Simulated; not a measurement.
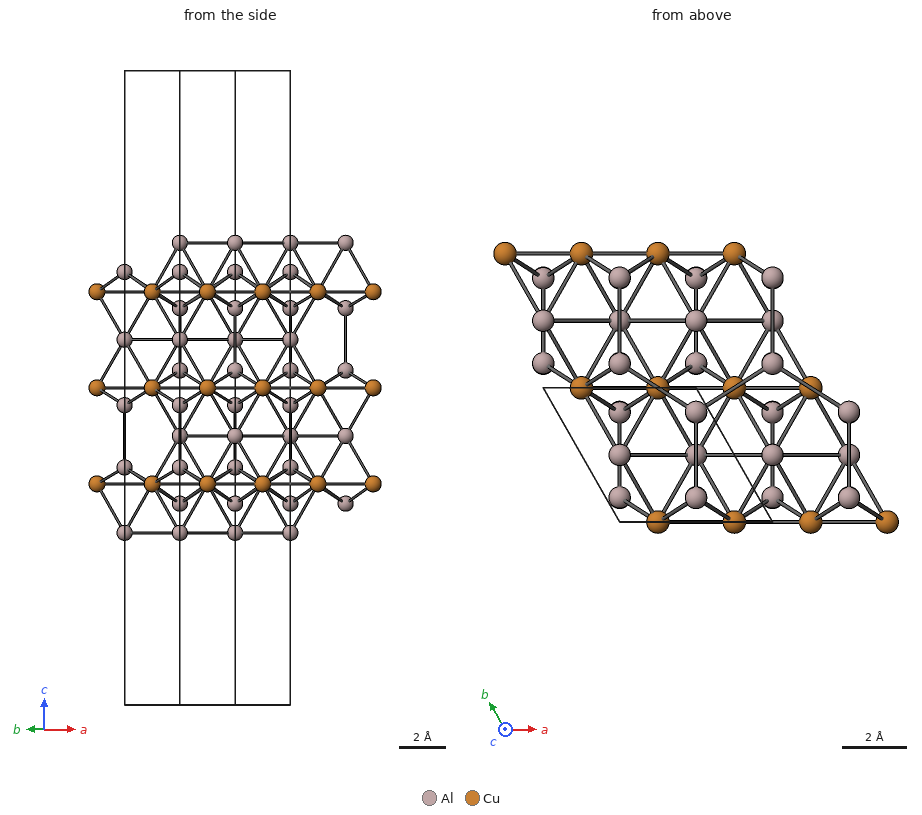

A ball-and-stick picture of a periodic slab, seen from the side and from above. The surface normal points up in side views; the box is the simulation cell. 2×2 cells are drawn in the plane, with atoms at the edges repeated.

The cell holds 14 Al, 6 Cu. The slab was cut from bulk Al2Cu (I4/mcm).

Give the termination of both faces.

The top face ends in Al, the bottom face in Al. The two faces are alike.

What height do the atoms span?

About 13 Å from the lowest to the highest atom, with about 15 Å of vacuum to the next image.

What is the stacking of atomic planes, top to bottom?

13 planes: Al / Al / Cu / Al / Al / Al / Cu / Al / Al / Al / Cu / Al / Al.

What is the orientation of the surface?

(1 1 0).

The structure comes from a structure based on an entry of the Crystallography Open Database, from which, or from its relaxed cell, a slab was cut. The atoms were relaxed in a fixed cell with DFT PBEsol, scalar-relativistic, plane waves, PAW.

Run time: the PBEsol relaxation behind this (20 atoms in its input) took 5.2 min of wall time on 2 threads of Intel Xeon Platinum 8259CL (Skylake/Cascade Lake), with a peak memory of 1.6 GiB. The host was shared, so the time is rough. The program was a development build.
